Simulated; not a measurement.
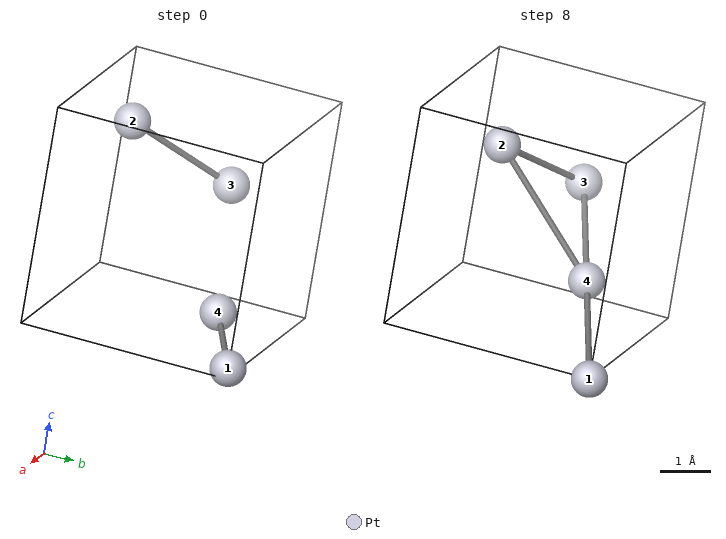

The structure of solid Pt (set up in P1) before (left) and after (right) a relaxation, at one scale.

Style: ball-and-stick. Shown: the cell of the calculation, reduced to other axes, slightly off an axis. Lengths and directions refer to the drawn axes.

Case: all atoms moved at random, sigma 0.4 Å for each component, cell strained at random, sigma 0.03; relaxed back.

Computed with DFT PBEsol, scalar-relativistic, plane waves, PAW. Set-up: plane-wave cutoff 420 eV; k-point mesh 10 × 10 × 10; occupations gaussian; smearing width 0.15 eV; no spin polarisation; atoms relaxed in a fixed cell; force threshold 0.01 eV/Å; at most 80 steps.

Q: Summarise the run.

A: The energy falls by 5946 meV per atom in 6 accepted moves (8 points after the start). The largest force component goes from 53 to 0.0012 eV/Å. 2 steps only repeated the SCF at the same geometry. The atom that moves furthest is Pt4 (0.80 Å along [−3 −1 3]). The cell doesn't change. Among the contacts that change: Pt2–Pt4 4.311 → 3.237 Å, Pt1–Pt4 1.650 → 2.693 Å, Pt2–Pt4 (another image) 4.058 → 3.031 Å, Pt2–Pt4 (another image) 4.226 → 3.201 Å. New near contacts form, among them: Pt2–Pt3 (3.65 → 2.69 Å), Pt3–Pt4 (3.29 → 2.69 Å). Within 0.06 Å the space group is P1 at the start and C2/m at the end; at a tighter tolerance it can be lower. Cost: 8.5 min on 1 thread of Intel(R) Xeon(R) 6975P-C (Granite Rapids), on a shared host, peak memory 1.2 GiB.
